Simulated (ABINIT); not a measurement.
## Band-structure run of Pd (part 2 of 3)

Pd (Im-3m, 1 atom in the cell); Kohn-Sham DFT of a periodic cell, LDA, JTH PAW PBE v2.0, no spin polarisation (ABINIT 10.8.3); cutoff 707.5 eV, 12×12×12 k-mesh, fermi-dirac of 0.05 eV. The structure derives from a Materials Project entry.

Geometry of the input (Å; fractional positions):
```
-1.5723  1.5723  1.5723
1.5723  -1.5723  1.5723
1.5723  1.5723  -1.5723
Pd 0.0000  0.0000  0.0000
```

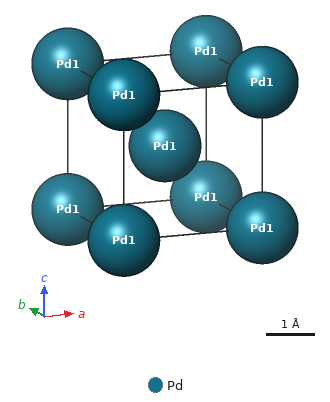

Fig. 1: The structure (spheres-only view of the cell 2 times as large as that of the calculation, set on its symmetry axes, seen slightly off an axis; atoms are numbered from 1 in the order of the input). An atom can appear more than once, as a periodic image.

## Log, continued
```
================================================================================
== DATASET  2 ==================================================================

--- !DatasetInfo
iteration_state: {dtset: 2, }
dimensions: {natom: 1, nkpt: 35, mband: 19, nsppol: 1, nspinor: 1, nspden: 1, mpw: 682, }
cutoff_energies: {ecut:  26.0, pawecutdg:  48.0, }
electrons: {nelect:   1.80000000E+01, charge:   0.00000000E+00, occopt:   3.00000000E+00, tsmear:   1.83746611E-03, }
meta: {optdriver: 0, ionmov: 0, optcell: 0, iscf: -2, paral_kgb: 0, }
...

 mkfilename : getden/=0, take file _DEN from output of DATASET   1.

 Exchange-correlation functional for the present dataset will be:
  LDA: Perdew-Wang 92 LSD fit to Ceperley-Alder data - ixc=7
  J.P.Perdew and Y.Wang, PRB 45, 13244 (1992)

 Real(R)+Recip(G) space primitive vectors, cartesian coordinates (Bohr,Bohr^-1):
 R(1)= -2.9711805  2.9711805  2.9711805  G(1)=  0.0000000  0.1682833  0.1682833
 R(2)=  2.9711805 -2.9711805  2.9711805  G(2)=  0.1682833  0.0000000  0.1682833
 R(3)=  2.9711805  2.9711805 -2.9711805  G(3)=  0.1682833  0.1682833  0.0000000
 Unit cell volume ucvol=  1.0491730E+02 bohr^3
 Angles (23,13,12)=  1.09471221E+02  1.09471221E+02  1.09471221E+02 degrees

 Coarse grid specifications (used for wave-functions):

 getcut: wavevector=  0.0000  0.0000  0.0000  ngfft=  24  24  24
         ecut(hartree)=     26.000   => boxcut(ratio)=   2.03175

 Fine grid specifications (used for densities):

 getcut: wavevector=  0.0000  0.0000  0.0000  ngfft=  36  36  36
         ecut(hartree)=     48.000   => boxcut(ratio)=   2.24299

 getcut : COMMENT -
  Note that boxcut > 2.2 ; recall that boxcut=Gcut(box)/Gcut(sphere) = 2
  is sufficient for exact treatment of convolution.
  Such a large boxcut is a waste : you could raise ecut
  e.g. ecut=   60.371983 Hartrees makes boxcut=2

--------------------------------------------------------------------------------

================================================================================
 Non-SCF case, kpt    1 (  0.00000  0.00000  0.00000), residuals and eigenvalues=
  5.74E-12  4.90E-12  5.62E-12  4.37E-12  2.68E-12  3.70E-12  2.84E-12  7.50E-12
  3.91E-12  6.80E-12  4.10E-12  6.98E-12  5.24E-12  8.10E-12  8.41E-12  3.19E-12
  6.82E-12  6.76E-12  5.55E-12
 -2.6973E+00 -1.4324E+00 -1.4324E+00 -1.4324E+00  1.2963E-01  2.8160E-01
  2.8160E-01  2.8160E-01  3.5110E-01  3.5110E-01  1.0909E+00  1.0909E+00
  1.0909E+00  1.3818E+00  1.3818E+00  1.4246E+00  1.4246E+00  1.4246E+00
  1.5564E+00
 Non-SCF case, kpt    2 (  0.06250 -0.06250  0.06250), residuals and eigenvalues=
  6.78E-12  9.30E-12  6.26E-12  9.61E-12  4.26E-12  3.43E-12  8.28E-12  5.72E-12
  8.20E-12  4.35E-12  3.36E-12  4.92E-12  4.52E-12  6.00E-12  7.28E-12  1.23E-11
  7.18E-09  2.04E-07  3.71E-04
 -2.6972E+00 -1.4330E+00 -1.4328E+00 -1.4328E+00  1.4030E-01  2.8193E-01
  2.8193E-01  2.8523E-01  3.4460E-01  3.5359E-01  1.0759E+00  1.1020E+00
  1.1020E+00  1.2664E+00  1.3730E+00  1.3730E+00  1.4219E+00  1.5129E+00
  1.5511E+00
 Non-SCF case, kpt    3 (  0.12500 -0.12500  0.12500), residuals and eigenvalues=
  9.27E-12  4.26E-12  2.19E-12  6.66E-12  5.43E-12  4.51E-12  7.56E-12  7.56E-12
  9.99E-12  3.60E-12  7.25E-12  4.42E-12  9.09E-12  2.98E-12  7.79E-12  8.63E-12
  3.72E-08  5.06E-05  5.59E-06
 -2.6968E+00 -1.4347E+00 -1.4338E+00 -1.4338E+00  1.7017E-01  2.8402E-01
  2.8402E-01  2.9573E-01  3.2654E-01  3.6073E-01  1.0482E+00  1.1168E+00
  1.1168E+00  1.1408E+00  1.3055E+00  1.3055E+00  1.5226E+00  1.5323E+00
  1.5728E+00
 Non-SCF case, kpt    4 (  0.18750 -0.18750  0.18750), residuals and eigenvalues=
  7.00E-12  9.22E-12  7.03E-12  9.21E-12  7.45E-12  3.59E-12  3.45E-12  5.55E-12
  6.07E-12  2.13E-12  6.83E-12  4.38E-12  8.74E-12  3.45E-12  1.62E-12  4.53E-12
  8.66E-07  1.22E-06  2.20E-05
 -2.6963E+00 -1.4369E+00 -1.4353E+00 -1.4353E+00  2.1074E-01  2.9048E-01
  2.9048E-01  3.0075E-01  3.1198E-01  3.7424E-01  1.0260E+00  1.0439E+00
  1.0728E+00  1.0728E+00  1.3177E+00  1.3177E+00  1.5078E+00  1.6052E+00
  1.6603E+00
 Non-SCF case, kpt    5 (  0.25000 -0.25000  0.25000), residuals and eigenvalues=
  9.62E-12  2.60E-12  3.98E-12  5.48E-12  5.02E-12  2.90E-12  7.72E-12  7.76E-12
  3.22E-12  3.61E-12  9.92E-12  4.18E-12  3.42E-12  7.40E-12  4.19E-12  9.38E-12
  6.61E-09  7.79E-12  2.39E-07
 -2.6957E+00 -1.4390E+00 -1.4371E+00 -1.4371E+00  2.4149E-01  2.7210E-01
  3.0382E-01  3.0382E-01  3.3206E-01  4.0666E-01  9.8103E-01  9.8103E-01
  9.8626E-01  1.0134E+00  1.4023E+00  1.4023E+00  1.4822E+00  1.5185E+00
  1.6450E+00
 Non-SCF case, kpt    6 (  0.31250 -0.31250  0.31250), residuals and eigenvalues=
  9.58E-12  7.08E-12  5.17E-12  6.85E-12  3.90E-12  1.00E-11  2.72E-12  9.65E-12
  8.23E-12  8.19E-12  5.63E-12  5.07E-12  4.66E-12  8.57E-12  5.92E-12  1.70E-10
  9.60E-12  4.45E-11  8.48E-09
 -2.6951E+00 -1.4406E+00 -1.4389E+00 -1.4389E+00  2.4354E-01  2.4518E-01
  3.2502E-01  3.2502E-01  3.5324E-01  4.7294E-01  8.8430E-01  8.8430E-01
  9.6735E-01  1.0087E+00  1.3502E+00  1.4595E+00  1.5144E+00  1.5144E+00
  1.6760E+00
 Non-SCF case, kpt    7 (  0.37500 -0.37500  0.37500), residuals and eigenvalues=
  6.15E-12  3.31E-12  5.69E-12  9.25E-12  8.46E-12  5.76E-12  5.91E-12  8.52E-12
  6.21E-12  6.18E-12  8.82E-13  2.60E-12  7.23E-12  6.17E-12  4.92E-12  1.80E-10
  2.08E-10  1.86E-09  4.48E-09
 -2.6946E+00 -1.4415E+00 -1.4405E+00 -1.4405E+00  2.2358E-01  2.2763E-01
  3.5220E-01  3.5220E-01  3.7217E-01  5.6383E-01  7.9841E-01  7.9841E-01
  9.7492E-01  1.0083E+00  1.1927E+00  1.4424E+00  1.6343E+00  1.6343E+00
  1.7173E+00
 Non-SCF case, kpt    8 (  0.43750 -0.43750  0.43750), residuals and eigenvalues=
  9.15E-12  3.80E-12  2.92E-12  9.11E-12  7.59E-12  6.39E-12  2.51E-12  7.13E-12
  4.69E-12  6.26E-12  3.41E-12  8.43E-12  6.52E-12  5.91E-12  3.28E-12  3.98E-11
  1.78E-09  2.27E-08  3.33E-08
 -2.6943E+00 -1.4419E+00 -1.4416E+00 -1.4416E+00  2.0970E-01  2.1140E-01
  3.7838E-01  3.7838E-01  3.8539E-01  6.5916E-01  7.3551E-01  7.3551E-01
  9.8930E-01  1.0093E+00  1.0610E+00  1.4323E+00  1.7429E+00  1.7429E+00
  1.7671E+00
 Non-SCF case, kpt    9 (  0.50000 -0.50000  0.50000), residuals and eigenvalues=
  9.13E-12  3.42E-12  3.92E-12  7.47E-12  5.42E-12  8.62E-12  4.35E-12  4.07E-12
  4.43E-12  1.75E-12  5.06E-12  6.78E-12  9.19E-12  7.37E-12  5.73E-12  8.26E-12
  1.35E-09  3.05E-08  8.04E-08
 -2.6942E+00 -1.4420E+00 -1.4420E+00 -1.4420E+00  2.0494E-01  2.0494E-01
  3.9014E-01  3.9014E-01  3.9014E-01  7.1130E-01  7.1130E-01  7.1130E-01
  9.8332E-01  1.0099E+00  1.0099E+00  1.4289E+00  1.7970E+00  1.7970E+00
  1.7970E+00
 Non-SCF case, kpt   10 (  0.41667 -0.41667  0.50000), residuals and eigenvalues=
  9.43E-12  6.75E-12  5.70E-12  7.35E-12  3.92E-12  7.35E-12  1.85E-12  9.64E-12
  2.95E-12  4.65E-12  1.83E-12  6.84E-12  9.30E-12  4.84E-12  4.11E-12  2.86E-12
  1.74E-09  2.62E-08  6.84E-08
 -2.6943E+00 -1.4422E+00 -1.4416E+00 -1.4413E+00  2.0946E-01  2.1047E-01
  3.7482E-01  3.7925E-01  3.9100E-01  6.9424E-01  6.9754E-01  7.3254E-01
  9.9925E-01  1.0263E+00  1.0339E+00  1.4311E+00  1.7163E+00  1.7558E+00
  1.8168E+00
 Non-SCF case, kpt   11 (  0.33333 -0.33333  0.50000), residuals and eigenvalues=
  8.75E-12  7.43E-12  5.19E-12  6.73E-12  7.48E-12  7.79E-12  6.73E-12  8.56E-12
  2.95E-12  4.54E-12  9.18E-12  2.26E-12  8.37E-12  7.79E-12  7.15E-12  2.14E-11
  2.59E-10  5.85E-09  4.53E-05
 -2.6946E+00 -1.4428E+00 -1.4407E+00 -1.4396E+00  2.2060E-01  2.2688E-01
  3.3965E-01  3.5288E-01  3.9336E-01  6.5037E-01  6.7578E-01  7.8533E-01
  9.9252E-01  1.0705E+00  1.1350E+00  1.4272E+00  1.5852E+00  1.7052E+00
  1.8721E+00
 Non-SCF case, kpt   12 (  0.25000 -0.25000  0.50000), residuals and eigenvalues=
  9.82E-12  8.75E-12  8.11E-12  7.75E-12  9.59E-12  8.48E-12  8.84E-12  8.85E-12
  7.36E-12  5.18E-12  5.01E-12  8.25E-12  8.75E-12  2.70E-12  9.14E-12  5.06E-11
  7.67E-12  1.32E-11  2.23E-05
 -2.6949E+00 -1.4436E+00 -1.4395E+00 -1.4372E+00  2.2886E-01  2.5360E-01
  3.0101E-01  3.2944E-01  3.9663E-01  5.9228E-01  6.6208E-01  8.5277E-01
  9.7791E-01  1.1353E+00  1.2665E+00  1.3949E+00  1.4674E+00  1.7018E+00
  1.8327E+00
 Non-SCF case, kpt   13 (  0.16667 -0.16667  0.50000), residuals and eigenvalues=
  4.04E-12  8.27E-12  3.64E-12  7.09E-12  4.23E-12  3.27E-12  8.52E-12  4.12E-12
  6.22E-12  6.62E-12  4.07E-12  2.93E-12  7.27E-12  2.88E-12  9.32E-12  5.42E-12
  4.58E-12  9.90E-08  1.40E-05
 -2.6952E+00 -1.4444E+00 -1.4382E+00 -1.4348E+00  2.2122E-01  2.6873E-01
  2.8942E-01  3.2858E-01  3.9995E-01  5.2950E-01  6.5611E-01  9.2327E-01
  9.5882E-01  1.2158E+00  1.3360E+00  1.3553E+00  1.4303E+00  1.7448E+00
  1.7888E+00
 Non-SCF case, kpt   14 (  0.08333 -0.08333  0.50000), residuals and eigenvalues=
  7.21E-12  3.95E-12  2.40E-12  6.50E-12  4.09E-12  8.06E-12  7.15E-12  3.46E-12
  7.44E-12  9.20E-12  8.13E-12  7.90E-12  8.96E-12  8.46E-12  9.77E-12  7.66E-12
  3.60E-11  3.38E-08  6.10E-06
 -2.6955E+00 -1.4450E+00 -1.4373E+00 -1.4330E+00  2.0673E-01  2.4778E-01
  3.3105E-01  3.4132E-01  4.0240E-01  4.7011E-01  6.5421E-01  9.4081E-01
  9.8516E-01  1.2757E+00  1.3021E+00  1.3098E+00  1.5434E+00  1.6877E+00
  1.7605E+00
 Non-SCF case, kpt   15 (  0.00000  0.00000  0.50000), residuals and eigenvalues=
  6.72E-12  6.27E-12  5.63E-12  5.48E-12  6.74E-12  4.62E-12  6.69E-12  7.00E-12
  2.78E-12  7.25E-12  8.18E-12  4.37E-12  5.14E-12  9.06E-12  5.93E-12  2.73E-12
  4.14E-11  5.72E-10  3.21E-10
 -2.6956E+00 -1.4453E+00 -1.4369E+00 -1.4323E+00  2.0044E-01  2.4056E-01
  3.4797E-01  3.5901E-01  4.0331E-01  4.3598E-01  6.5386E-01  9.3311E-01
  1.0137E+00  1.2468E+00  1.2919E+00  1.3512E+00  1.5935E+00  1.6204E+00
  1.7508E+00
 Non-SCF case, kpt   16 (  0.00000  0.00000  0.41667), residuals and eigenvalues=
  7.01E-12  4.40E-12  4.73E-12  6.81E-12  6.59E-12  5.88E-12  9.22E-12  6.40E-12
  5.63E-12  5.94E-12  9.97E-12  9.22E-12  9.88E-12  7.71E-12  8.46E-12  8.28E-12
  8.21E-12  2.94E-07  5.73E-06
 -2.6957E+00 -1.4444E+00 -1.4366E+00 -1.4323E+00  2.0283E-01  2.4305E-01
  3.4593E-01  3.5816E-01  3.9272E-01  3.9717E-01  7.0663E-01  9.4510E-01
  1.0359E+00  1.2371E+00  1.2820E+00  1.3689E+00  1.4834E+00  1.7134E+00
  1.7418E+00
 Non-SCF case, kpt   17 (  0.00000  0.00000  0.33333), residuals and eigenvalues=
  9.17E-12  6.47E-12  8.36E-12  4.37E-12  7.54E-12  5.82E-12  5.39E-12  8.12E-12
  5.65E-12  4.19E-12  7.97E-12  7.71E-12  6.49E-12  7.87E-12  6.89E-12  3.10E-12
  1.51E-11  2.81E-06  2.58E-05
 -2.6960E+00 -1.4421E+00 -1.4358E+00 -1.4324E+00  2.0595E-01  2.5003E-01
  3.3026E-01  3.4480E-01  3.5609E-01  3.6630E-01  8.1326E-01  9.7917E-01
  1.0966E+00  1.2094E+00  1.2654E+00  1.3797E+00  1.4062E+00  1.6522E+00
  1.7563E+00
 Non-SCF case, kpt   18 (  0.00000  0.00000  0.25000), residuals and eigenvalues=
  6.98E-12  4.94E-12  7.17E-12  9.47E-12  9.39E-12  8.57E-12  4.51E-12  5.71E-12
  5.57E-12  7.64E-12  4.60E-12  3.85E-12  7.88E-12  4.03E-12  9.80E-12  7.79E-12
  1.60E-10  2.65E-05  1.84E-05
 -2.6964E+00 -1.4389E+00 -1.4347E+00 -1.4324E+00  1.9489E-01  2.5999E-01
  2.9139E-01  3.3468E-01  3.3975E-01  3.5383E-01  9.3156E-01  1.0285E+00
  1.1702E+00  1.1828E+00  1.2542E+00  1.3030E+00  1.4425E+00  1.6052E+00
  1.6780E+00
 Non-SCF case, kpt   19 (  0.00000  0.00000  0.16667), residuals and eigenvalues=
  6.42E-12  3.46E-12  5.25E-12  6.87E-12  7.82E-12  5.27E-12  8.58E-12  7.64E-12
  5.42E-12  6.24E-12  6.29E-12  6.34E-12  4.24E-12  7.93E-12  7.67E-12  4.21E-10
  4.79E-08  1.77E-03  1.43E-03
 -2.6969E+00 -1.4357E+00 -1.4335E+00 -1.4324E+00  1.6492E-01  2.7048E-01
  2.8228E-01  3.0677E-01  3.4147E-01  3.5218E-01  1.0331E+00  1.0747E+00
  1.1305E+00  1.2671E+00  1.2713E+00  1.2808E+00  1.4493E+00  1.5841E+00
  1.6296E+00
 Non-SCF case, kpt   20 (  0.00000  0.00000  0.08333), residuals and eigenvalues=
  3.42E-12  7.10E-12  5.30E-12  9.73E-12  8.23E-12  8.66E-12  9.14E-12  5.81E-12
  5.35E-12  5.86E-12  8.89E-12  3.91E-12  9.45E-12  6.55E-12  8.49E-12  9.27E-10
  2.37E-08  6.06E-06  7.32E-04
 -2.6972E+00 -1.4333E+00 -1.4327E+00 -1.4324E+00  1.3909E-01  2.7856E-01
  2.8174E-01  2.8812E-01  3.4765E-01  3.5134E-01  1.0820E+00  1.0911E+00
  1.1015E+00  1.3092E+00  1.3302E+00  1.3742E+00  1.4290E+00  1.5210E+00
  1.5794E+00
 Non-SCF case, kpt   21 (  0.00000  0.00000  0.00000), residuals and eigenvalues=
  5.74E-12  4.90E-12  5.62E-12  4.37E-12  2.68E-12  3.70E-12  2.84E-12  7.50E-12
  3.91E-12  6.80E-12  4.10E-12  6.98E-12  5.24E-12  8.10E-12  8.41E-12  3.19E-12
  6.82E-12  6.76E-12  5.55E-12
 -2.6973E+00 -1.4324E+00 -1.4324E+00 -1.4324E+00  1.2963E-01  2.8160E-01
  2.8160E-01  2.8160E-01  3.5110E-01  3.5110E-01  1.0909E+00  1.0909E+00
  1.0909E+00  1.3818E+00  1.3818E+00  1.4246E+00  1.4246E+00  1.4246E+00
  1.5564E+00
 Non-SCF case, kpt   22 (  0.03571  0.03571  0.03571), residuals and eigenvalues=
  6.16E-12  7.12E-12  7.02E-12  5.63E-12  9.37E-12  5.05E-12  9.06E-12  3.46E-12
  3.06E-12  6.87E-12  4.27E-12  9.91E-12  6.95E-12  6.60E-12  8.92E-12  5.35E-12
  1.18E-07  3.31E-07  4.79E-05
 -2.6972E+00 -1.4335E+00 -1.4325E+00 -1.4325E+00  1.4003E-01  2.7929E-01
  2.7929E-01  2.9013E-01  3.4942E-01  3.4942E-01  1.0868E+00  1.0868E+00
  1.0992E+00  1.3297E+00  1.3297E+00  1.3305E+00  1.4776E+00  1.4776E+00
  1.5844E+00
 Non-SCF case, kpt   23 (  0.07143  0.07143  0.07143), residuals and eigenvalues=
  6.06E-12  4.57E-12  6.21E-12  7.04E-12  3.83E-12  4.65E-12  3.51E-12  8.74E-12
  4.11E-12  8.32E-12  8.58E-12  9.84E-12  2.06E-12  4.55E-12  4.85E-12  6.71E-12
  3.76E-07  1.41E-06  4.06E-06
 -2.6968E+00 -1.4362E+00 -1.4329E+00 -1.4329E+00  1.6860E-01  2.7204E-01
  2.7204E-01  3.1625E-01  3.4720E-01  3.4720E-01  1.0507E+00  1.0507E+00
  1.1244E+00  1.1795E+00  1.3335E+00  1.3335E+00  1.4865E+00  1.4865E+00
  1.5588E+00
 Non-SCF case, kpt   24 (  0.10714  0.10714  0.10714), residuals and eigenvalues=
  7.88E-12  4.26E-12  4.74E-12  3.13E-12  8.79E-12  5.67E-12  3.93E-12  8.25E-12
  4.42E-12  5.94E-12  5.52E-12  5.98E-12  8.58E-12  1.94E-12  5.89E-12  6.29E-12
  8.89E-10  5.88E-09  4.52E-10
 -2.6964E+00 -1.4395E+00 -1.4335E+00 -1.4335E+00  2.0765E-01  2.6145E-01
  2.6145E-01  3.4815E-01  3.4815E-01  3.6137E-01  9.8169E-01  9.8169E-01
  1.0296E+00  1.1662E+00  1.4126E+00  1.4126E+00  1.4764E+00  1.4764E+00
  1.5115E+00
 Non-SCF case, kpt   25 (  0.14286  0.14286  0.14286), residuals and eigenvalues=
  9.10E-12  4.04E-12  7.08E-12  8.50E-12  9.79E-12  4.62E-12  8.97E-12  5.50E-12
  6.59E-12  8.86E-12  6.22E-12  5.56E-12  4.72E-12  4.51E-12  5.91E-12  3.52E-11
  4.71E-12  4.72E-12  6.66E-12
```

Cost: the LDA band structure behind this took 35 s of wall time on one thread of Arm Neoverse V2. Launch command: `abinit run.abi > log 2>&1`. The host was shared with other jobs.
